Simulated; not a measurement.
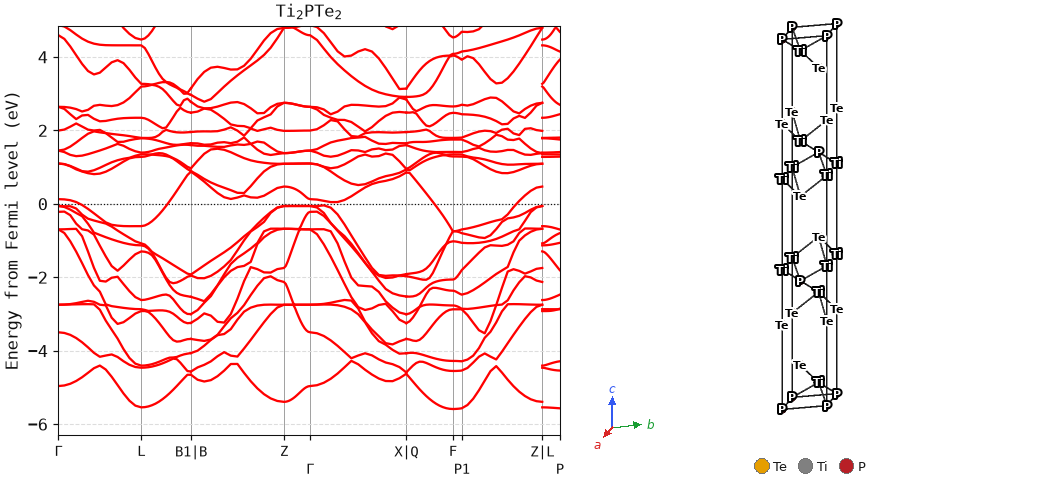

Band structure, beside the structure. Energies are counted from the Fermi level.

This input was run:

```yaml
crystal:
  lattice:
    - [1.8251794314, 1.053767836, 9.9444565052]
    - [-1.8251794314, 1.053767836, 9.9444565052]
    - [0.0, -2.107535672, 9.9444565052]
  atoms:
    - { symbol: Te, position: [0.77174725, 0.77174725, 0.77174725] }
    - { symbol: Te, position: [0.22825275, 0.22825275, 0.22825275] }
    - { symbol: Ti, position: [0.37783737, 0.37783737, 0.37783737] }
    - { symbol: Ti, position: [0.62216263, 0.62216263, 0.62216263] }
    - { symbol: P, position: [0.0, 0.0, 0.0] }
hamiltonian:
  xc: pbesol
  pseudopotentials: { kind: paw }
kpoints:
  mp_grid: { grid: [8, 8, 8] }
  band_path:
    path:
      - [[0.0, 0.0, 0.0], [0.5, 0.0, 0.0], [0.5, 0.1741524372, -0.1741524372]]
      - [[0.8258475628, 0.5, 0.1741524372], [0.5, 0.5, 0.5], [0.0, 0.0, 0.0], [0.3370762186, 0.0, -0.3370762186]]
      - [[0.6629237814, 0.3370762186, 0.0], [0.5, 0.5, 0.0], [0.6629237814, 0.6629237814, 0.1741524372], [0.5, 0.5, 0.5]]
      - [[0.5, 0.0, 0.0], [0.8258475628, 0.3370762186, 0.3370762186]]
    npoints: 14
scf:
  occupations: { method: fermi_dirac, width: 0.05 }
  n_extra_bands: 12
output:
  forces: true
  stress: true
  eigenvalues: true
  fatbands: true
```

System: Ti₂PTe₂, space group R-3m (No. 166), 5 atoms in the primitive cell.

Level of theory: PBEsol, built-in PAW, no spin polarisation, no spin-orbit coupling, 8×8×8 k mesh, 420 eV cutoff, Fermi-Dirac smearing of 0.05 eV.

> Metal, semiconductor or insulator?

A metal: 1 band crosses the Fermi level along this path.

> Which levels at Γ lie nearest to the Fermi level?

At Γ the nearest levels lie 0.06 eV below and 0.12 eV above the Fermi level.

Spin-orbit coupling is left out, which matters for Te. The PAW data sets were made with another functional. The cell is at −3 GPa in this functional. The cell is a database's computed one. In reduced coordinates of the cell that was run, L is (0.5, 0, 0), B1 is (0.5, 0.174, −0.174), B is (0.826, 0.5, 0.174), Z is (0.5, 0.5, 0.5), X is (0.337, 0, −0.337), Q is (0.663, 0.337, 0), F is (0.5, 0.5, 0), P1 is (0.663, 0.663, 0.174) and P is (0.826, 0.337, 0.337).

A run of the PBEsol band structure behind this (5 atoms in its input) needed 32 s (wall time) on one thread of Intel Xeon at 2.3 GHz, with a peak memory of 0.6 GiB. Launch command: `dft run input.yaml --threads 1 --pin off --max-ram 3584MiB --backend cpu --events-out ev --progress --plain --runs-dir out`. The host was shared with other jobs. The program was a development build.
